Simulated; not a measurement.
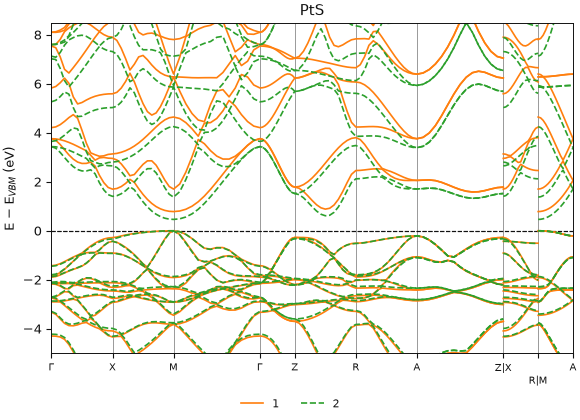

Band structures of PtS, space group P4_2/mmc (No. 131), 4 atoms in the cell (a = 3.494 Å, c = 6.116 Å (tetragonal axes)), by two methods on the same cell. Each is counted from its own valence-band top.

**Which curve is which? The methods: PBE, r2SCAN.**

1 is r2SCAN; 2 is PBE. r2SCAN gives a gap of 0.78 eV along the path and PBE gives a gap of 0.46 eV along the path.

Settings. r2SCAN: built-in PAW, no spin polarisation, no spin-orbit coupling, 8×8×5 k mesh, 500 eV cutoff, Fermi-Dirac smearing of 0.05 eV. PBE: built-in PAW, no spin polarisation, no spin-orbit coupling, 8×8×5 k mesh, 420 eV cutoff, Gaussian smearing of 0.05 eV.

Bands are joined in order of energy. Spin-orbit coupling is left out, which matters for Pt. LDA, GGA and most meta-GGA functionals understate gaps. The cell comes from a database of computed structures, and whether it is the stable form of this composition wasn't checked. r2SCAN: the PAW data sets were made with another functional.

Wall time of the runs with 4 atoms in the input: PBE band structure, 14 s on one thread of Intel Xeon at 2.3 GHz; r2SCAN band structure, 30 s on 2 threads of Intel Xeon at 2.5 GHz (Skylake/Cascade Lake). The times give a sense of scale, and aren't a controlled comparison. The hosts were shared with other jobs. The program was a development build.
